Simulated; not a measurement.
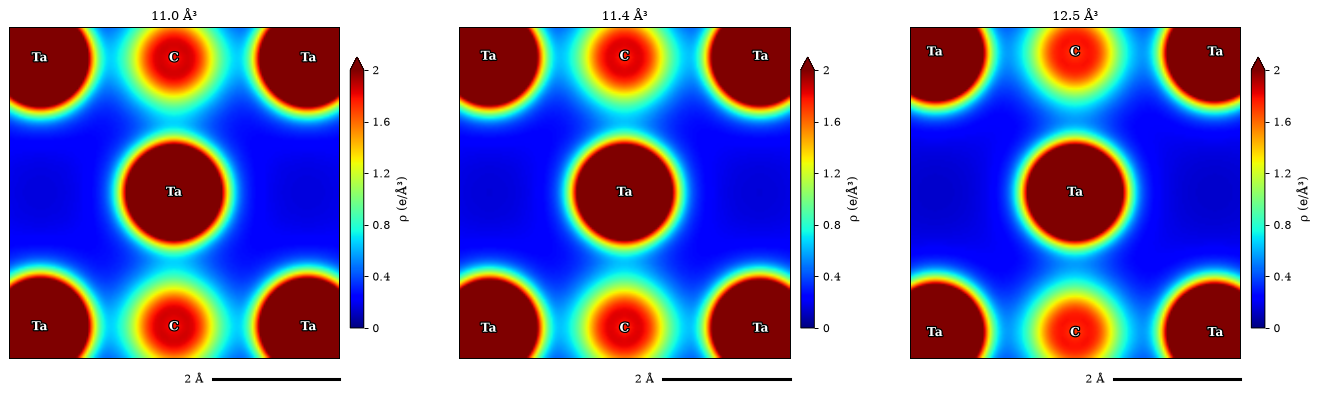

Ta₄C₃. The valence pseudo-density of cells scaled evenly to different volumes (given per atom above each panel), on the (100) plane of each (indices in the axes of the cell below), at one length scale and on one colour scale.

A structure from a database of computed crystals, not necessarily the ambient phase.

Theory: DFT PBE, scalar-relativistic, plane waves, PAW.

The density is the valence pseudo-density of a PAW calculation; it isn't the true density close to the nuclei.

The largest cell:

```
Ta C
1.0
     4.52639    0.00000    0.00000
     0.00000    4.52639    0.00000
     0.00000    0.00000    4.52639
Ta C
4 3
Direct
  0.00000 0.50000 0.50000
  0.50000 0.00000 0.50000
  0.50000 0.50000 0.00000
  0.00000 0.00000 0.00000
  0.50000 0.00000 0.00000
  0.00000 0.50000 0.00000
  0.00000 0.00000 0.50000
```

| volume (Å³/atom) | Ta–C contact in the plane (Å) | ρ at its midpoint (e/Å³) | pressure (GPa) | 
| --- | --- | --- | --- |
| 11.00 | 2.127 | 0.689 | 48.8 | 
| 11.37 | 2.151 | 0.655 | 33.6 | 
| 12.12 | 2.197 | ? | ? | 
| 12.50 | 2.220 | 0.569 | 0.0 | 
| 13.25 | 2.263 | 0.523 | −15.1 | 

> Estimate the missing row, and compare with the calculation.

Over the known rows ln ρ falls by 2.03 per Å of Ta–C distance (a least-squares line), which gives 0.597 e/Å³ at 2.197 Å; the calculation gives 0.595 e/Å³. For the pressure, a straight line in volume between the neighbouring rows gives 11.3 GPa; the calculation gives 9.5, lower because pressure rises ever faster on compression.

Run times: 5 timed runs behind this (PBE single point; inputs of 7 atoms) needed 13 s to 2.6 min of wall time each (median 17 s), on 2 threads of Intel Xeon at 2.5 GHz (Skylake/Cascade Lake). Launch command: `dft run input.yaml --threads 2 --pin off --max-ram 5120MiB --backend cpu --events-out ev --progress --plain --runs-dir out`. The hosts were shared, and the program was a development build.
